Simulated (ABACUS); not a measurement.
## A series of single points on TaAl3

System: TaAl3 (I4/mmm, 4 atoms in the cell).
Method: Kohn-Sham DFT of a periodic cell, PBE, PseudoDojo NC SR 0.4.1 PBE standard, no spin polarisation (ABACUS 3.10.1).

The 7 runs differ only in the geometry, by an even scaling of the cell at fixed fractional positions. The structure derives from an entry of the Crystallography Open Database.

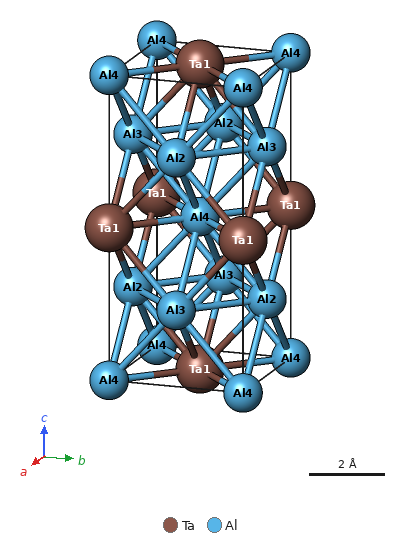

Figure 1. The structure of run 4 (ball-and-stick view of the cell 2 times as large as that of the calculation, set on its symmetry axes, seen slightly off an axis; atoms are numbered from 1 in the order of the input).

### Input of run 4
```
INPUT_PARAMETERS
suffix              TaAl3
calculation         scf
basis_type          pw
pseudo_dir          ./
symmetry            1
dft_functional      pbe
ecutwfc             58
pseudo_rcut         10
nspin               1
nbands              15
ks_solver           dav
smearing_method     fd
smearing_sigma      0.00367493
scf_thr             1e-08
scf_nmax            100
mixing_type         broyden
mixing_beta         0.7
cal_force           1
cal_stress          1
kpar                4
```

### File STRU of run 4
```
ATOMIC_SPECIES
Ta 180.9479 Ta.upf
Al 26.9815 Al.upf

LATTICE_CONSTANT
1.8897261246

LATTICE_VECTORS
-1.9206000000 1.9206000000 4.2701000000
1.9206000000 -1.9206000000 4.2701000000
1.9206000000 1.9206000000 -4.2701000000

ATOMIC_POSITIONS
Direct

Ta
0.0
1
0.5000000000 0.5000000000 0.0000000000 1 1 1

Al
0.0
3
0.2500000000 0.7500000000 0.5000000000 1 1 1
0.7500000000 0.2500000000 0.5000000000 1 1 1
0.0000000000 0.0000000000 0.0000000000 1 1 1
```

### File KPT of run 4
```
K_POINTS
0
Gamma
10 10 10 0 0 0
```

Command:
```bash
OMP_NUM_THREADS=1 mpirun -np 4 abacus > log
```

Run 3 differs from it as follows:
```diff
--1.9206000000 1.9206000000 4.2701000000
-1.9206000000 -1.9206000000 4.2701000000
-1.9206000000 1.9206000000 -4.2701000000
+-1.9077096787 1.9077096787 4.2414407472
+1.9077096787 -1.9077096787 4.2414407472
+1.9077096787 1.9077096787 -4.2414407472
```

### Results, with one run withheld

| run | volume per atom (Å³) | free energy per atom, from the lowest run given (meV) | pressure (GPa) |
| --- | --- | --- | --- |
| 1 | 14.806 | 36.10 | 11.12 |
| 2 | 15.121 | 17.75 | 7.58 |
| 3 | 15.436 | ? | ? |
| 4 | 15.751 | 0.30 | 1.48 |
| 5 | 16.066 | 0.00 | −1.14 |
| 6 | 16.381 | 4.61 | −3.52 |
| 7 | 16.696 | 13.67 | −5.66 |

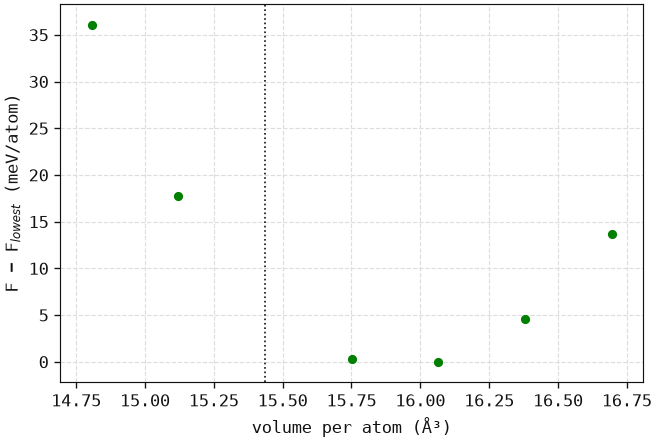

Figure 2. Free energy per atom of the runs given; the dotted line marks run 3.

Estimate the energy of run 3 from the others.

A cubic polynomial in V^(−2/3) (the Birch–Murnaghan form), fitted to the 6 runs given, misses them by under 0.01 meV per atom. With x = V^(−2/3) − 0.15895 Å⁻², it reads F = 0.053885 + 1146.9 x + 5.9117e+05 x² + 39693 x³ (meV per atom). At run 3 it gives 6.03 meV per atom, and the run itself gives 6.02. The slope of the fit gives a pressure −dF/dV of 4.39 GPa there, and the run prints 4.38 GPa. The fit has its minimum at 15.926 Å³ per atom, where V d²F/dV² gives 132 GPa. Cell shape and fractional positions are held, so this is the stiffness under even scaling; the relaxed bulk modulus wasn't computed.

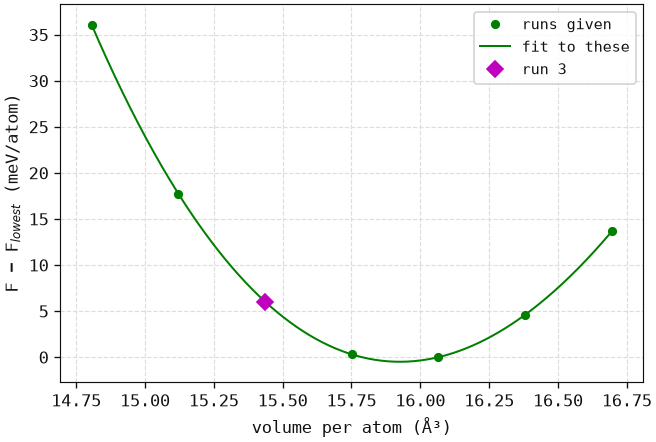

Figure 3. The fit and the withheld run.

### Some lines of the output (run 3)
```
[...]
                          Volume (Bohr^3) = 416.672
                             Volume (A^3) = 61.7444
 E_Fermi        0.8845839662         12.0353822999
 E_Fermi        0.8841441212         12.0293979020
 E_Fermi        0.8827637946         12.0106175950
 E_Fermi        0.8843614310         12.0323545531
 E_Fermi        0.8834541160         12.0200098985
 E_Fermi        0.8834815650         12.0203833625
 E_KS(sigma->0) -144.2032029406      -1961.9852298424
 E_Fermi        0.8835134651         12.0208173845
 final etot is -1961.9880929 eV
 EFERMI = 12.020817385 eV
 TOTAL-PRESSURE: 43.785762 KBAR
 !FINAL_ETOT_IS -1961.9880929377866323 eV
```

Notes: Spin–orbit coupling is left out, which matters for Ta.

Time and hardware: 7 timed runs behind this (PBE equation of state; inputs of 4 atoms) needed 36 to 47 s of wall time each (median 39 s), on 4 MPI ranks of Intel Xeon Platinum 8375C (Ice Lake). The hosts were shared, so the times are rough.
